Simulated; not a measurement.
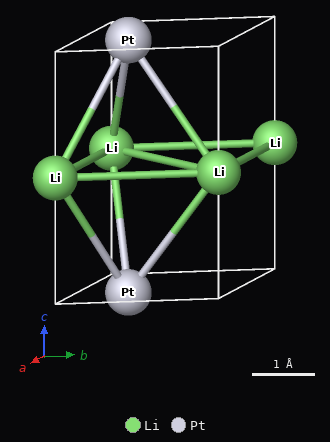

The structure (ball-and-stick view of the cell of the calculation, seen slightly off an axis).

Band-structure calculation of LiPt

LiPt (P-6m2, 2 atoms in the cell), computed with DFT, PBEsol, all-electron LAPW, scalar-relativistic, no spin polarisation.

The structure derives from an entry of the Crystallography Open Database. Its volume is 0.96 times that of the source entry. It belongs to a series of runs on one base structure; here: volume scaled by 0.96.

Output:
```
LAPW: plane waves up to 9.044 Å⁻¹, error target 5.0e-4 eV per atom; small_component_spin mean_spin; Li in spheres of 1.254 Å, 3 of its electrons in bands, Dirac shells []; Pt in spheres of 1.346 Å, 42 of its electrons in bands, Dirac shells [] (how accurate: hamiltonian.pseudopotentials.lapw.basis_error, Limitations)
Engine: dft, aarch64-unknown-linux-gnu
Pseudopotentials: kind: all_electron
Pseudopotential: Li, LAPW, valence charge 3, lapw/all_electron/scalar/gaussian/Li, Koelling and Harmon's equation, gaussian nucleus
Pseudopotential: Pt, LAPW, valence charge 42, lapw/all_electron/scalar/gaussian/Pt, Koelling and Harmon's equation, gaussian nucleus
Functional definition: PBEsol
  exchange = pbesol_x
  correlation = pbesol_c
Crystal: 2 atoms, lattice volume = 26.147 Å³
Basis set: ecut = 311.6212806481046 eV, 313 PW (Γ), exchange–correlation at level 2
Bands: 27, of which v1, the nominal top of the filled ones, is band 23 counted from 1 (22 counted from 0)
Symmetry: 12 space group operations
Space group: P-6m2 (ITA 187), of the structure as read, at distance tolerance 3.0e-5 Å
k-points: 198 of 2890 (time reversal used)
Non-local potential: Li, projectors of the file, none
Non-local potential: Pt, projectors of the file, none
Initial density: superposition of atomic densities (chi_scale 0.1, normalization cell, long waves kept (reshape's long-wave potential 0.00 eV rms))
Initial wavefunctions: plane waves of lowest kinetic energy (no species holds an atomic orbital)
Functional: x = pbesol(κ = 0.804, μ = 0.12345679012345678), c = pbesol(β = 0.046)
iter 1 solved again at ethr=3.64e-3 eV; its pass at ethr=1.00e-1 eV (dr2=1.64e0 eV) is discarded
SCF iter   1: F=—  HF=-501023.254008 eV  |F-HF|=—  |Δ(HF+E_count)|=         —  Δρ=5.52e-2  dr2=1.64e0  ethr=3.64e-3  ⟨swp⟩=2.0  Hψ=34287  notcnv=0
preconditioner: auto → LDOS  [metal: Δε(μ)=0.012 eV  Ē_g=10.546 eV  σ=0.030 eV  W_gap=0.10  n_scr=8 (ndim 8)  ℏωp=24.1 eV  f_vac=0.103  D(μ)=1.52/eV (n_scr^D=22)  β→1.0]
iter 2 solved again at ethr=3.13e-5 eV; its pass at ethr=3.64e-3 eV (dr2=1.41e-2 eV) is discarded
SCF iter   2: F=—  HF=-501022.502671 eV  |F-HF|=—  |Δ(HF+E_count)|=   7.51e-1  Δρ=1.15e-2  dr2=1.41e-2  ethr=3.13e-5  ⟨swp⟩=2.2  Hψ=27263  notcnv=0
SCF iter   3: F=—  HF=-501022.333620 eV  |F-HF|=—  |Δ(HF+E_count)|=   1.69e-1  Δρ=5.90e-3  dr2=6.51e-3  ethr=3.13e-5  ⟨swp⟩=3.0  Hψ=18127  notcnv=0
SCF iter   4: F=—  HF=-501022.290558 eV  |F-HF|=—  |Δ(HF+E_count)|=         —  Δρ=2.04e-3  dr2=8.11e-4  ethr=1.45e-5  ⟨swp⟩=3.0  Hψ=16708  notcnv=0
the basis was enlarged: its passes take 1.5 MiB over the memory plan, 1 of 1 planned eigensolver slots
SCF iter   5: F=—  HF=-501022.290106 eV  |F-HF|=—  |Δ(HF+E_count)|=   4.52e-4  Δρ=5.04e-4  dr2=7.56e-5  ethr=1.80e-6  ⟨swp⟩=2.0  Hψ=15457  notcnv=0
SCF iter   6: F=—  HF=-501022.290114 eV  |F-HF|=—  |Δ(HF+E_count)|=   8.80e-6  Δρ=6.31e-5  dr2=1.68e-6  ethr=1.68e-7  ⟨swp⟩=2.0  Hψ=15459  notcnv=0
SCF iter   7: F=-501022.290115 eV  HF=-501022.290115 eV  |F-HF|=3.49e-8  |Δ(HF+E_count)|=   3.61e-7  Δρ=1.00e-5  dr2=2.20e-8  ethr=3.73e-9  ⟨swp⟩=3.0  Hψ=16056  notcnv=0
SCF 1 converged in 7 iterations: F = -501022.290115 eV  dr2 = 2.20e-8
```

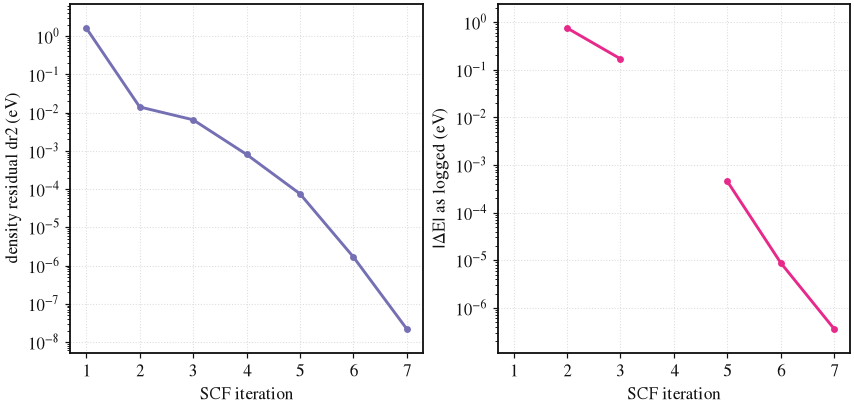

Convergence of the self-consistent field: density residual dr2 and size of the energy change against the SCF iteration. The residual falls at every step.

```
NSCF: frozen V_eff on 41 k-points
SCF converged after 7 iterations
Free energy (F): -501022.290115 eV
Harris-Foulkes:  -501022.290115 eV  (|F-HF|=3.49e-8)
Internal energy: -501022.288623 eV  (E = F + TS)
E sigma→0 (E₀):  -501022.289369 eV
Entropy (-TS):   -0.001492 eV (-0.746 meV/atom)
Fermi energy:    17.993270 eV
--- Per-component energies (eV) ---
  E_band       = -3806.239627
  E_kinetic    = 568883.171662
  E_xc         = -9603.997101
  E_electrostatic = -1060301.463183  (all electrons and nuclei)
  E_smearing   = -0.001492  (= −TS)
  E_closure    = 0.000000  (closes the sum)
  E_atoms      = -501012.214437  (free atoms, spherical and without spin; not in F)
  Σ components = -501022.290115   (vs F -501022.290115, Δ=0.00e0)
  Basis errors (estimates in eV, not in F): energy 7.6e-5 per atom: plane waves 5.8e-5 (3.0e-5 summed), levels above the bands 2.2e-177, relativity 4.8e-9, radial functions 1.8e-5, core shells 2.7e-7; eigenvalues (radial functions only) 1.1e-6; not estimated: angular momenta, meshes, grids; target (lapw.basis_error) 5.0e-4; muffin-tin radii Li 1.254 Å, Pt 1.346 Å
--- Forces (eV/Å), atoms counted from 1 ---
  atom   1  Li     0.00000000     0.00000000     0.00000000
  atom   2  Pt    -0.00000000    -0.00000000     0.00000000
  max |Σ_I F_I| component: 2.54e-17 eV/Å
--- Stress (GPa, compression-positive) ---
        4.818966       0.000000      -0.000000
        0.000000       4.818966      -0.000000
       -0.000000      -0.000000       2.988241
  P = ⅓ Tr σ = 4.2087 GPa (42.087 kbar)
--- Band table (eV; the first three rows and the last of 198) ---
  k-point 0: bands = ["-285.2162", "-285.2162", "-285.1606", "-285.1389", "-285.1389", "-80.6073", "-49.1869", "-49.1813", "-49.1016", "-49.1016", "-49.0960", "-49.0907", "-49.0907", "-34.6362", "-34.6262", "-34.6262", "-27.1305", "9.1874", "12.8814", "14.3297", "14.3297", "16.9322", "16.9322", "17.9919", "25.3115", "33.6629", "35.0310"]
  k-point 1: bands = ["-285.2162", "-285.2162", "-285.1606", "-285.1389", "-285.1389", "-80.6073", "-49.1869", "-49.1813", "-49.1016", "-49.1016", "-49.0960", "-49.0907", "-49.0907", "-34.6366", "-34.6261", "-34.6261", "-27.1299", "9.2048", "12.9407", "14.3311", "14.3311", "16.9262", "16.9262", "17.7315", "25.6718", "33.6246", "35.0303"]
  k-point 2: bands = ["-285.2162", "-285.2162", "-285.1606", "-285.1389", "-285.1389", "-80.6073", "-49.1869", "-49.1813", "-49.1016", "-49.1016", "-49.0960", "-49.0907", "-49.0907", "-34.6374", "-34.6261", "-34.6261", "-27.1285", "9.2500", "13.1221", "14.3346", "14.3346", "16.9107", "16.9107", "17.0840", "26.6122", "33.5238", "34.9947"]
  k-point 197: bands = ["-285.2162", "-285.2162", "-285.1605", "-285.1389", "-285.1389", "-80.5686", "-49.1866", "-49.1835", "-49.1010", "-49.1007", "-49.0946", "-49.0926", "-49.0923", "-35.0073", "-34.9457", "-34.5628", "-27.0682", "13.5055", "13.5698", "14.1456", "14.3531", "15.8733", "20.4677", "23.2726", "23.8772", "24.1979", "26.2017"]
```

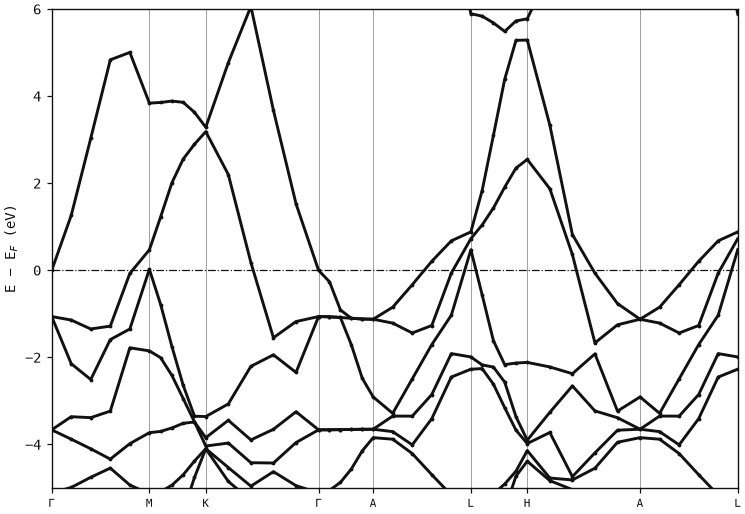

Band structure along Γ–M–K–Γ–A–L–H–A–L, with energies from the Fermi level. Bands cross the Fermi level: a metal at this level of theory.

This output came from the following input.

Input:
```yaml
crystal:
  lattice:
    - [2.6911317682, 0.0, 0.0]
    - [-1.3455658841, 2.3305884762, 0.0]
    - [0.0, 0.0, 4.1688848904]
  atoms:
    - { symbol: Li, position: [0.0, 0.0, 0.5] }
    - { symbol: Pt, position: [0.6666666667, 0.3333333333, 0.0] }
kpoints:
  mp_grid: { grid: [17, 17, 10] }
  band_path:
    path:
      - [0.0, 0.0, 0.0]
      - [0.5, 0.0, 0.0]
      - [0.3333333333, 0.3333333333, 0.0]
      - [0.0, 0.0, 0.0]
      - [0.0, 0.0, 0.5]
      - [0.5, 0.0, 0.5]
      - [0.3333333333, 0.3333333333, 0.5]
      - [0.0, 0.0, 0.5]
      - [0.5, 0.0, 0.5]
    npoints: 5
scf:
  occupations: { method: fermi_dirac, width: 0.03 }
hamiltonian:
  xc: pbesol
  pseudopotentials: { kind: all_electron, lapw: { basis_error: 0.0005 } }
output:
  forces: true
  stress: true
  eigenvalues: true
```

Launch command:
```bash
dft run input.yaml --threads 1 --pin off --max-ram 3072MiB --backend cpu --events-out ev --progress --plain --runs-dir out
```

Summary:

- outcome: converged
- space group (tolerance 0.01 Å): P-6m2 (187)
- electrons in bands: 45
- free energy: −501022.2901 eV
- Fermi energy: 17.993 eV
- pressure: 4.21 GPa
- electronic character: metal
- largest force (length of the vector): under 0.001 eV/Å
- hardware: 1 thread of Arm Neoverse V2, 112 GiB of memory available, shared host
- wall time: 88 s
- peak memory: 0.64 GiB

Remarks:

Spin–orbit coupling is left out, which matters for Pt.
